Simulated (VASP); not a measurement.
**Two runs on Y2C**

System: Y2C (R-3m, 3 atoms in the cell).
Method of run A: Kohn-Sham DFT of a periodic cell, r2SCAN, VASP PAW PBE potentials, recommended, no spin polarisation (VASP 6.6.1).

The structure derives from an entry of the Crystallography Open Database. 

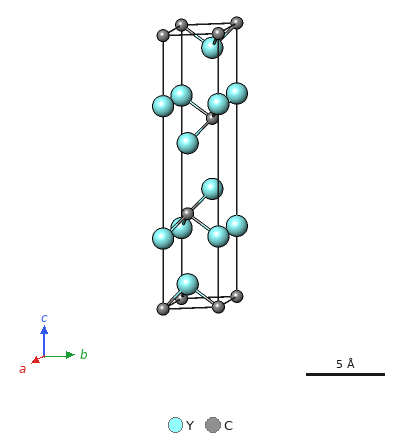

Fig. 1: The structure as given in the input (ball-and-stick view of the cell 3 times as large as that of the calculation, set on its symmetry axes, seen slightly off an axis). Near neighbours in the crystal (not all of them lie inside the picture): Y has 3 C at 2.49 Å; C has 6 Y at 2.49 Å.

INCAR, run A:
```
SYSTEM = Y2C
PREC = Accurate
ENCUT = 520
EDIFF = 1E-6
ISMEAR = -1
SIGMA = 0.01
LREAL = .FALSE.
LASPH = .TRUE.
NELM = 80
ALGO = Normal
ISIF = 2
LWAVE = .FALSE.
LCHARG = .FALSE.
METAGGA = R2SCAN
LMIXTAU = .TRUE.
```

KPOINTS, run A:
```
Automatic mesh
0
G
  9 9 9
  0 0 0
```

POSCAR, run A:
```
Y2C
1.0
    1.8124150000      1.0463982881      5.9880000000
   -1.8124150000      1.0463982881      5.9880000000
    0.0000000000     -2.0927965763      5.9880000000
Y C
2 1
Direct
    0.7420700000      0.7420700000      0.7420700000
    0.2579300000      0.2579300000      0.2579300000
    0.0000000000      0.0000000000      0.0000000000
```

Command:
```bash
cat potpaw_PBE.64/Y_sv/POTCAR potpaw_PBE.64/C/POTCAR > POTCAR
mpirun -np 1 vasp_std > vasp.out
```

Hardware: 1 thread of Intel Xeon @ 2.90GHz (Ice Lake), 64 GiB of memory available, shared host.

OSZICAR and lines of OUTCAR (run A):
```
N       E                     dE             d eps       ncg     rms          rms(c)
DAV:   1     0.796527689161E+02    0.79653E+02   -0.14031E+04  2890   0.152E+03
DAV:   2    -0.527161378392E+02   -0.13237E+03   -0.13070E+03  3633   0.317E+02
DAV:   3    -0.637770555633E+02   -0.11061E+02   -0.10961E+02  5261   0.614E+01
DAV:   4    -0.642045297220E+02   -0.42747E+00   -0.42651E+00  3850   0.119E+01
DAV:   5    -0.642159755911E+02   -0.11446E-01   -0.11441E-01  4644   0.157E+00    0.410E+01
DAV:   6    -0.536486734678E+02    0.10567E+02   -0.39087E+01  3508   0.293E+01    0.363E+01
DAV:   7    -0.511403929613E+02    0.25083E+01   -0.33601E+00  3350   0.115E+01    0.200E+01
DAV:   8    -0.518034158549E+02   -0.66302E+00   -0.45521E+00  3248   0.123E+01    0.668E+00
DAV:   9    -0.516876734556E+02    0.11574E+00   -0.23899E+00  3023   0.110E+01    0.262E+00
DAV:  10    -0.517869711954E+02   -0.99298E-01   -0.32023E-01  3778   0.389E+00    0.136E+00
DAV:  11    -0.517827485754E+02    0.42226E-02   -0.38294E-02  4146   0.160E+00    0.375E-01
DAV:  12    -0.517857664462E+02   -0.30179E-02   -0.34598E-03  3377   0.451E-01    0.245E-01
DAV:  13    -0.517873214154E+02   -0.15550E-02   -0.93282E-03  3017   0.969E-01    0.109E-01
DAV:  14    -0.517885235634E+02   -0.12021E-02   -0.36692E-03  3007   0.485E-01    0.239E-01
DAV:  15    -0.517885976708E+02   -0.74107E-04   -0.89345E-04  3155   0.213E-01    0.618E-02
DAV:  16    -0.517885805633E+02    0.17108E-04   -0.14321E-04  3473   0.132E-01    0.645E-02
DAV:  17    -0.517886583899E+02   -0.77827E-04   -0.13283E-04  3187   0.106E-01    0.406E-02
DAV:  18    -0.517886653262E+02   -0.69362E-05   -0.99761E-06  3190   0.285E-02    0.103E-02
DAV:  19    -0.517886629646E+02    0.23616E-05   -0.56842E-06  2574   0.190E-02    0.163E-02
DAV:  20    -0.517886647037E+02   -0.17391E-05   -0.17245E-06  1840   0.102E-02    0.427E-03
DAV:  21    -0.517886648608E+02   -0.15713E-06   -0.49119E-07  1547   0.645E-03
   1 F= -.51788665E+02 E0= -.51788057E+02  d E =-.121621E-02
[... from OUTCAR:]
  free energy    TOTEN  =       -51.78866486 eV
  energy without entropy =      -51.78744865  energy(sigma->0) =      -51.78805675
 E-fermi :   3.4072     XC(G=0): -10.4492     alpha+bet :-10.4315
  free  energy   TOTEN  =       -51.7886648608 eV
  energy  without entropy=      -51.7874486488  energy(sigma->0) =      -51.78805675
```

Run B used a changed input.

The two runs side by side:

| quantity | run A | run B |
| --- | --- | --- |
| outcome | converged | converged |
| free energy per atom (eV) | −17.2629 | −17.2762 |
| energy per atom, smearing taken to zero (eV) | −17.2627 | −17.2646 |
| gap on the mesh (eV) | 0.00 | 0.00 |
| pressure (GPa) | 0.48 | 0.40 |
| largest force (eV/Å) | 0.303 | 0.357 |
| SCF iterations | 21 | 18 |
| irreducible k-points | 85 | 85 |
| plane waves at Γ | 1853 | 1853 |

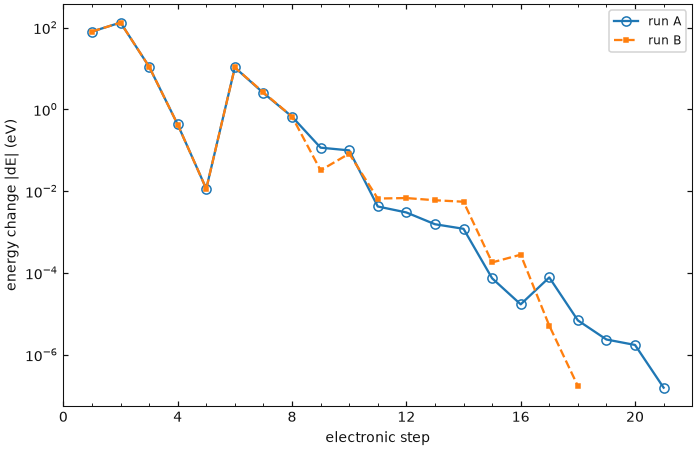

Fig. 2: Convergence of the two runs: energy change |dE| against the electronic step. Run A takes 21 steps in all, and run B takes 18.

What was changed in the input?

The change (lines with − go, lines with + come):
```diff
-SIGMA = 0.01
+SIGMA = 0.1
```

The energy of run B (smearing taken to zero) is 1.9 meV per atom lower, which measures how much it depends on this numerical setting. The largest force goes from 0.303 to 0.357 eV/Å. The SCF takes 18 iterations against 21.

OSZICAR and lines of OUTCAR (run B):
```
N       E                     dE             d eps       ncg     rms          rms(c)
DAV:   1     0.796319235809E+02    0.79632E+02   -0.14031E+04  2890   0.152E+03
DAV:   2    -0.527525254229E+02   -0.13238E+03   -0.13073E+03  3633   0.317E+02
DAV:   3    -0.638208628539E+02   -0.11068E+02   -0.10955E+02  5261   0.614E+01
DAV:   4    -0.642464969945E+02   -0.42563E+00   -0.42392E+00  3850   0.119E+01
DAV:   5    -0.642579125940E+02   -0.11416E-01   -0.11411E-01  4644   0.157E+00    0.411E+01
DAV:   6    -0.536993417081E+02    0.10559E+02   -0.39089E+01  3508   0.292E+01    0.359E+01
DAV:   7    -0.511109927067E+02    0.25883E+01   -0.33235E+00  3291   0.115E+01    0.191E+01
DAV:   8    -0.517782877274E+02   -0.66730E+00   -0.42111E+00  3264   0.123E+01    0.698E+00
DAV:   9    -0.517460020980E+02    0.32286E-01   -0.21640E+00  3039   0.110E+01    0.163E+00
DAV:  10    -0.518288227582E+02   -0.82821E-01   -0.32241E-01  3790   0.396E+00    0.114E+00
DAV:  11    -0.518222187818E+02    0.66040E-02   -0.20187E-02  3936   0.124E+00    0.296E-01
DAV:  12    -0.518290054025E+02   -0.67866E-02   -0.26889E-02  3029   0.136E+00    0.348E-01
DAV:  13    -0.518230038195E+02    0.60016E-02   -0.84895E-03  3079   0.880E-01    0.283E-01
DAV:  14    -0.518285206689E+02   -0.55168E-02   -0.41521E-03  2984   0.575E-01    0.141E-01
DAV:  15    -0.518283396560E+02    0.18101E-03   -0.29241E-04  3591   0.146E-01    0.172E-01
DAV:  16    -0.518286195017E+02   -0.27985E-03   -0.22509E-04  3018   0.164E-01    0.181E-02
DAV:  17    -0.518286143474E+02    0.51543E-05   -0.39386E-05  4445   0.466E-02    0.133E-02
DAV:  18    -0.518286145195E+02   -0.17206E-06   -0.71211E-07  2166   0.684E-03
   1 F= -.51828615E+02 E0= -.51793671E+02  d E =-.698876E-01
[... from OUTCAR:]
  free energy    TOTEN  =       -51.82861452 eV
  energy without entropy =      -51.75872691  energy(sigma->0) =      -51.79367072
 E-fermi :   3.4163     XC(G=0): -10.4479     alpha+bet :-10.4315
  free  energy   TOTEN  =       -51.8286145195 eV
  energy  without entropy=      -51.7587269135  energy(sigma->0) =      -51.79367072
```

For run B: The settings depart from the standard set-up of this series, which can bear on the numbers.

Run times: of two timed runs behind this (r2SCAN single point; inputs of 3 atoms), the shorter needed 11 min of wall time and the longer 12 min, on one MPI rank of Intel Xeon Platinum 8375C (Ice Lake). The machines were shared with other jobs.
